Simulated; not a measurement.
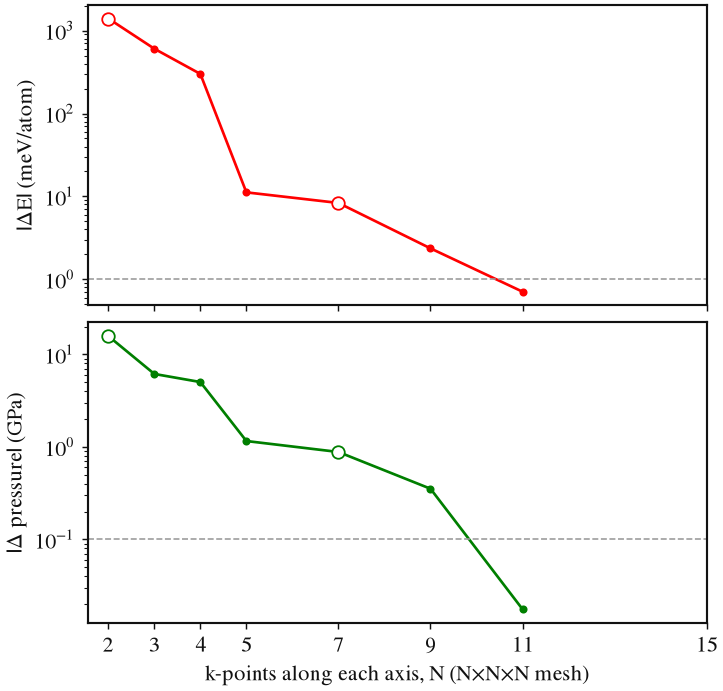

One cell, run at 8 values of the k-point mesh.
System: Th (Fm-3m, 1 atom in the cell).
Method: DFT, PBE, plane waves (420 eV) with PAW, scalar-relativistic; Fermi–Dirac smearing of 0.1 eV.
ΔE is the free energy less its value at the densest setting, 15×15×15.
Dashed lines or grey bands mark the tolerance: 1 meV/atom and 0.1 GPa.
On logarithmic panels, open markers lie below the reference value and filled ones above.

### What is enough for the free energy to 1 meV/atom?

The free energy is within 1 meV/atom of the densest setting's value from 11×11×11 on. It is off by 1400 meV/atom at 2×2×2, 11 meV/atom at 5×5×5 and 2.4 meV/atom at 9×9×9.

### And the pressure, to 0.1 GPa?

The pressure is within 0.1 GPa of the densest setting's value from 11×11×11 on. It is off by 16 GPa at 2×2×2, 1.2 GPa at 5×5×5 and 0.35 GPa at 9×9×9.

Time and hardware: 8 timed runs behind this took 0.73 to 3.8 s of wall time each (median 0.98 s), on one thread of Intel Xeon Platinum 8259CL (Skylake/Cascade Lake). The hosts were shared with other jobs. The program was a development build.
